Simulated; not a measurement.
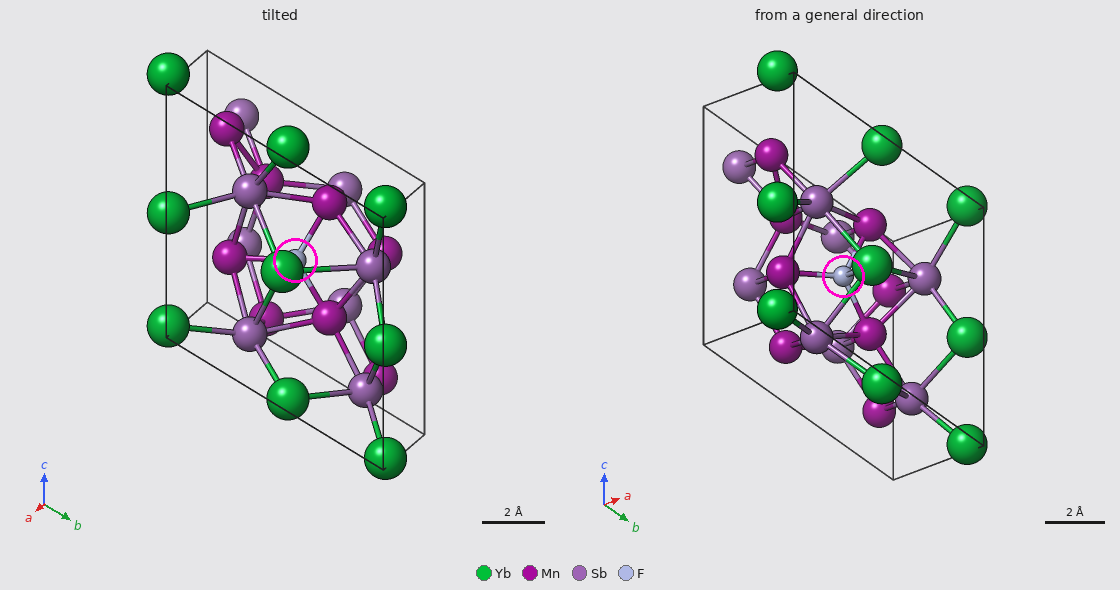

View slightly off an axis and from a general direction, drawn as a ball-and-stick model. One supercell is framed, with atoms on its boundary repeated. The host is YbMn$_{2}$Sb$_{2}$, in a cell of 20 sites, and the cell is neutral. A ring marks the defect's site.

Q: What kind of defect was put in?

A: An interstitial fluorine atom. It is bonded to three Mn and one Yb (about 2.2 Å to Mn, 2.3 Å to Yb). Not all metal-metal contacts are counted.

The atoms were relaxed in the host's cell with the program, DFT PBEsol, scalar-relativistic, plane waves, PAW.

Timing: the PBEsol relaxation behind this (21 atoms in its input) took 31 min of wall time on 8 threads of Arm Neoverse V1, with a peak memory of 5.1 GiB. The machine was shared with other jobs. The program was a development build.
